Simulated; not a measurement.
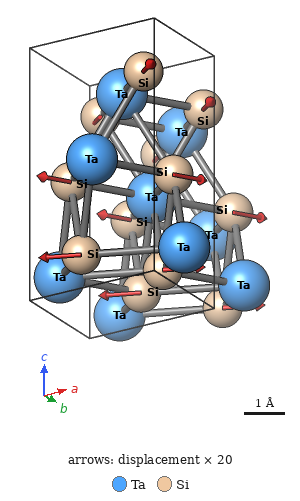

A relaxation of crystalline TaSi2 (set up in P6_222). The starting structure is drawn; red arrows show the displacements (the part carried along by the change of the cell is left out), magnified 20 times.

A ball-and-stick model of the cell of the calculation, repeated 1 × 2 × 1 with one cell outlined, seen from a free direction.

The run lets cell and atoms move.

Computed with Kohn-Sham DFT of a periodic cell, PBEsol, built-in PAW.

Input
```yaml
crystal:
  lattice:
    - [4.78, 0.0, 0.0]
    - [-2.39, 4.1396014301, 0.0]
    - [0.0, 0.0, 6.564]
  atoms:
    - { symbol: Ta, position: [0.0, 0.5, 0.1666666667] }
    - { symbol: Ta, position: [0.5, 0.5, 0.8333333333] }
    - { symbol: Ta, position: [0.5, 0.0, 0.5] }
    - { symbol: Si, position: [0.3333, 0.16665, 0.1666666667] }
    - { symbol: Si, position: [0.16665, 0.83335, 0.8333333333] }
    - { symbol: Si, position: [0.83335, 0.6667, 0.5] }
    - { symbol: Si, position: [0.6667, 0.83335, 0.1666666667] }
    - { symbol: Si, position: [0.83335, 0.16665, 0.8333333333] }
    - { symbol: Si, position: [0.16665, 0.3333, 0.5] }
hamiltonian:
  xc: pbesol
  pseudopotentials: { kind: paw }
kpoints:
  mp_grid: { grid: [7, 7, 4] }
scf:
  occupations: { method: fermi_dirac, width: 0.05 }
output:
  forces: true
  stress: true
  eigenvalues: true
  write_density: true
  write_potential: true
  elf: true
  volumetric_format: npy
relax:
  f_tol: 0.01
  max_steps: 40
  cell: { stress_tol: 0.05 }
```

Command:
```bash
dft run input.yaml --threads 4 --pin off --max-ram 11264MiB --backend cpu --events-out ev --progress --plain --runs-dir out
```

Atoms of which element are displaced furthest, and by how much?

Silicon: up to 0.058 Å, against 0.000 Å for tantalum.

Describe the change and its energy.

Over 4 accepted moves (5 points after the start) the energy falls by 0.146 eV per cell of the calculation. Largest force component: 0.75 eV/Å at the start, under 0.0001 eV/Å at the end. The pressure goes from −1.27 to −0.01 GPa. The SCF was repeated once at an unchanged geometry on a basis and grid sized afresh for the cell, which shifted the energy by 0.3 meV per cell of the calculation at most. The largest moves relative to the cell, 0.058 Å, are those of Si atoms. Ta stays in place. Cell: a = b 4.780 → 4.757 Å (−0.5 %), c 6.564 → 6.565 Å (0.0 %). Volume −1.0 %. Some distances before and after: Si–Si 2.759 → 2.630 Å, Si–Ta 2.760 → 2.805 Å, Si–Ta 2.760 → 2.718 Å, Si–Si 2.587 → 2.553 Å. The space group stays P6_222 (No. 180).

Run time: the PBEsol cell relaxation behind this (9 atoms in its input) needed 7.4 s (wall time) on 4 threads of AMD EPYC 9R45 (Zen 5), with a peak memory of 0.55 GiB. The host was shared, and the program was a development build.
